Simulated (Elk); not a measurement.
# Energy of Ti along an even scaling of the cell

System: Ti (Im-3m, 1 atom in the cell).
Method: Kohn-Sham DFT of a periodic cell, PBEsol, APW+lo converged, no spin polarisation (Elk 11.2.3 (patched build)).

The 7 runs differ only in the geometry, by an even scaling of the cell at fixed fractional positions. The structure derives from an entry of the Crystallography Open Database.

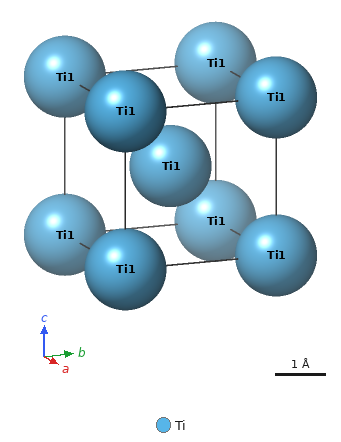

Figure 1. The structure of run 4 (spheres-only view of the cell 2 times as large as that of the calculation, set on its symmetry axes, seen slightly off an axis; atoms are numbered from 1 in the order of the input). An atom can appear more than once, as a periodic image.

## The input (elk.in) of run 4
```
tasks
  0

xctype
  22

rgkmax
  10.0

gmaxvr
  20.0

lmaxapw
  10

lmaxo
  8

nrmtscf
  1.5

nxlo
  2

lorbcnd
  .true.

nempty
  8

epspot
  1e-06

epsengy
  1e-05

maxscl
  120

stype
  3

swidth
  0.001837466

tforce
  .true.

sppath
  './'

avec
  -3.10104057051 3.10104057051 3.10104057051
  3.10104057051 -3.10104057051 3.10104057051
  3.10104057051 3.10104057051 -3.10104057051

atoms
  1
  'Ti.in'
  1
  0.0000000000 0.0000000000 0.0000000000   0.000 0.000 0.000

ngridk
  11 11 11
```

## Species file Ti.in of run 4
```
 'Ti'                                       : spsymb
 'titanium'                                 : spname
  -22.0000                                  : spzn
   87256.20317                              : spmass
  0.426401E-06    2.4000    49.1981    500    : rminsp, rmt, rmaxsp, nrmt
   9                                        : nstsp
   1   0   1   2.00000  T                   : nsp, lsp, ksp, occsp, spcore
   2   0   1   2.00000  T
   2   1   1   2.00000  T
   2   1   2   4.00000  T
   3   0   1   2.00000  F
   3   1   1   2.00000  F
   3   1   2   4.00000  F
   3   2   2   2.00000  F
   4   0   1   2.00000  F
   1                                        : apword
    0.1500   0  F                           : apwe0, apwdm, apwve
   0                                        : nlx
   5                                        : nlorb
   0   2                                    : lorbl, lorbord
    0.1500   0  F                           : lorbe0, lorbdm, lorbve
    0.1500   1  F
   1   2                                    : lorbl, lorbord
    0.1500   0  F                           : lorbe0, lorbdm, lorbve
    0.1500   1  F
   2   2                                    : lorbl, lorbord
    0.1500   0  F                           : lorbe0, lorbdm, lorbve
    0.1500   1  F
   0   2                                    : lorbl, lorbord
    0.1500   0  F                           : lorbe0, lorbdm, lorbve
   -2.2872   0  T
   1   2                                    : lorbl, lorbord
    0.1500   0  F                           : lorbe0, lorbdm, lorbve
   -1.4164   0  T
```

Command:
```bash
OMP_NUM_THREADS=2 elk
```

Run 2 has the same physical settings and fractional positions; its lattice vectors (Å) are:
```
  -1.618822    1.618822    1.618822
   1.618822   -1.618822    1.618822
   1.618822    1.618822   -1.618822
```

## Results, with one run withheld

```csv
run,volume per atom (Å³),"free energy per atom, from the lowest run given (meV)"
1,16.616,0.00
2,16.969,?
3,17.323,12.57
4,17.676,25.50
5,18.030,42.33
6,18.383,62.72
7,18.737,86.33
```

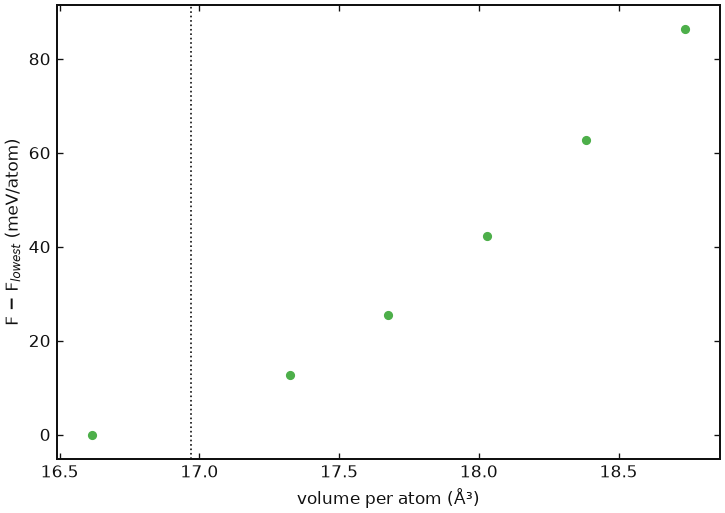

Figure 2. Free energy per atom of the runs given; the dotted line marks run 2.

Estimate the energy of run 2 from the others.

A cubic polynomial in V^(−2/3) (the Birch–Murnaghan form), fitted to the 6 runs given, misses them by at most 0.02 meV per atom. With x = V^(−2/3) − 0.14684 Å⁻², it reads F = 29.686 − 8212.1 x + 5.706e+05 x² − 8.5576e+05 x³ (meV per atom). At run 2 it gives 3.91 meV per atom, and the run itself gives 3.92. The fit has no minimum inside this range.

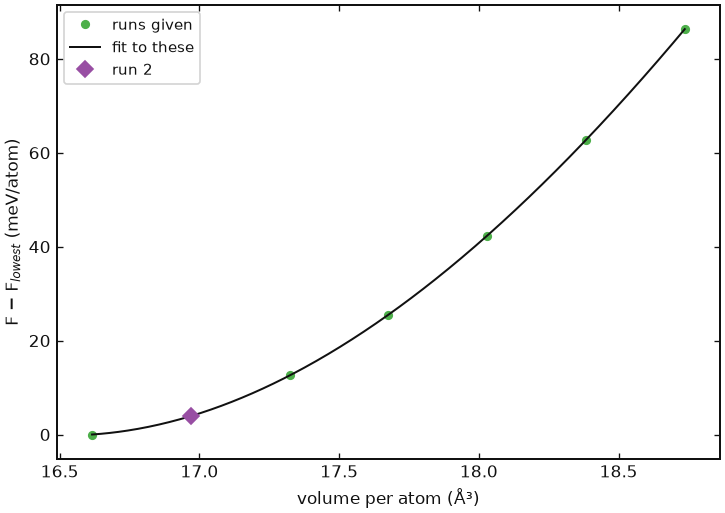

Figure 3. The fit and the withheld run.

## End of the output (run 2)
```
[...]
 Madelung                    :     -1020.5493305582
 xc potential                :     -53.920283691755
 exchange                    :     -40.126909027769
 correlation                 :     -1.0961631286117
 electron entropic           :    -0.75770241013701E-03
 total energy                :     -852.86835056028



Charges :
 core                        :    10.00000000
 valence                     :    12.00000000
 interstitial                :    1.597574380
 muffin-tins (core leakage)
  species : 1 (Ti)
   atom 1                    :    20.40242562     ( -0.7573439920E-06)
 total in muffin-tins        :    20.40242562
 total calculated charge     :    22.00000234
 total charge                :    22.00000000
 error                       :   0.2335809896E-05

┌──────────────────────────────┐
│ Self-consistent loop stopped │
└──────────────────────────────┘

Wrote STATE.OUT

Warning : forces can be off the total's slope at a low rgkmax or by a GGA

Forces :
 species :    1 (Ti)
  atom :    1
   Hellmann-Feynman          :     0.00000000    0.00000000   -0.00000000
   IBS                       :     0.00000000    0.00000000    0.00000000
   total force               :     0.00000000    0.00000000    0.00000000
   total magnitude           :     0.00000000
```

Warnings of the run: forces can be off the total's slope: 2 to 8 per cent in diamond at rgkmax 7 and under, 4e-4 Ha/bohr in iron by PBE: check them with a larger rgkmax.

Timing: 7 timed runs behind this (PBEsol equation of state) took 12 to 13 s of wall time each (median 13 s), on 2 threads of Arm Neoverse V1. The hosts were shared with other jobs, which can slow a run.
